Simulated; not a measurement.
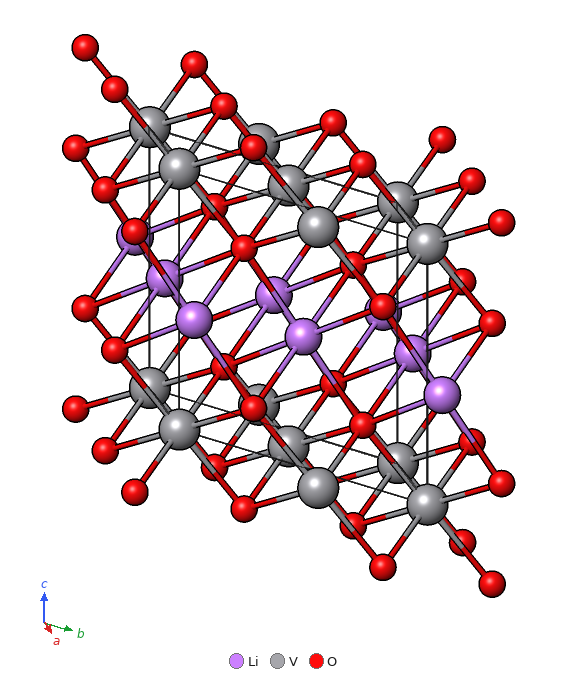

Ball-and-stick drawing of the structure, looking slightly off an axis. The unit cell is drawn as a box. Atoms of adjacent cells appear where they bond to atoms in the box.

LiVO$_{2}$, a = 2.955 Å, b = 5.164 Å, c = 5.207 Å, α = 110.01°, β = 90.00°, γ = 90.00°. Strictly the space group is C2/m (No. 12, within 0.01 Å). It is a distorted form of a rhombohedral (trigonal R) structure, space group R-3m (No. 166) within 0.25 Å: α-NaFeO₂ type. The cell started as a structure as deposited in the Crystallography Open Database. Earlier steps of the study, as a rule a relaxation of our own, may have changed the cell and positions, so they can lie some per cent off the listed ones. A calculation with the program used it as input.

This one geometry was computed with an electronic-structure code (DFT, plane waves, PAW) at three levels of theory: PBE+U (U_eff = 2.00 eV on V d), PBE+U (U_eff = 5.00 eV on V d) and PBE+U (U_eff = 3.00 eV on V d).

Which level gives the highest pressure at this volume, and what does that say about its equilibrium volume?

Highest: PBE+U (U_eff = 5.00 eV on V d) (2.4 GPa), which points to the largest equilibrium volume. Lowest, with the smallest volume: PBE+U (U_eff = 2.00 eV on V d) (-2.0 GPa). Levels within 0.5 GPa of each other can't be told apart.

How does the band gap change with the level of theory?

PBE+U (U_eff = 2.00 eV on V d): a gap of 1.02 eV on the k-mesh; PBE+U (U_eff = 3.00 eV on V d): a gap of 1.59 eV on the k-mesh; PBE+U (U_eff = 5.00 eV on V d): a gap of 2.72 eV on the k-mesh.

Collect the results in a table.

| level | cutoff (eV) | k-mesh of the run's cell | gap (eV) | pressure (GPa) | absolute moment (μB/atom) |
| --- | --- | --- | --- | --- | --- |
| PBE+U (U_eff = 2.00 eV on V d) | 420 | 10×10×5 | 1.02 | -2.0 | 0.50 |
| PBE+U (U_eff = 5.00 eV on V d) | 420 | 10×10×5 | 2.72 | 2.4 | 0.52 |
| PBE+U (U_eff = 3.00 eV on V d) | 420 | 10×10×5 | 1.59 | -0.3 | 0.51 |

Gaps are taken on the k-mesh, the band path or extra points of each run.

Cost: 3 timed runs behind this (PBE+U single point; inputs of 8 atoms) took 14 to 25 s of wall time each, on 4 threads of Arm Neoverse V2. Launch command: `dft run input.yaml --threads 4 --pin off --max-ram 7168MiB --backend cpu --events-out ev --progress --plain --runs-dir out`. The hosts were shared, and the program was a development build.
